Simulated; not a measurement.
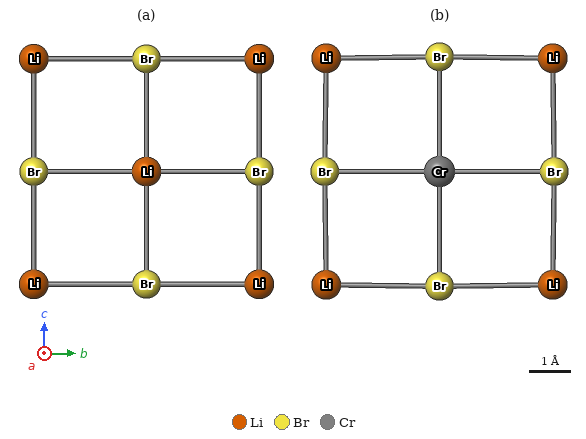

Left: perfect LiBr. Right: the same region with one point defect, after relaxing the atoms in a supercell of 32 sites. A ball-and-stick model of the atoms within 4.6 Å of one point, in a slice 5.0 Å thick across the line of sight, seen along the a axis.

The calculation used DFT PBE, scalar-relativistic, plane waves, PAW. Set-up: plane-wave cutoff 420 eV; k-point mesh 2 × 2 × 2; occupations gaussian; smearing width 0.01 eV; mesh shifted by (0.5, 0.5, 0.5); collinear spin. The cell is small and the k-mesh coarse, so the numbers are rough. The axes drawn are those of the host's conventional cell.

Question: What kind of defect was made?

Answer: A lithium atom is replaced by chromium.

The charge state of the cell is 0.

Question: What does the relaxation do around it?

Answer: In the host the Li atom has 6 Br at 2.75 Å; the Cr atom ends with 6 Br at 2.80 Å. Of the host's atoms, a bromine atom moves furthest from its site, by 0.05 Å. The cell's net moment is 5.00 μB. Relaxing the atoms from the host's sites lowers the energy by 0.03 eV. At a tolerance of 0.02 Å the relaxed supercell has space group Im-3m.

Wall times with 32 atoms in the input, where recorded: PBE single point, 4.2 s on 4 threads of Arm Neoverse V2; PBE relaxation, 62 s on 4 threads of Arm Neoverse V1. Each time covers all that its run computed. The machines were shared with other jobs. The program was a development build.
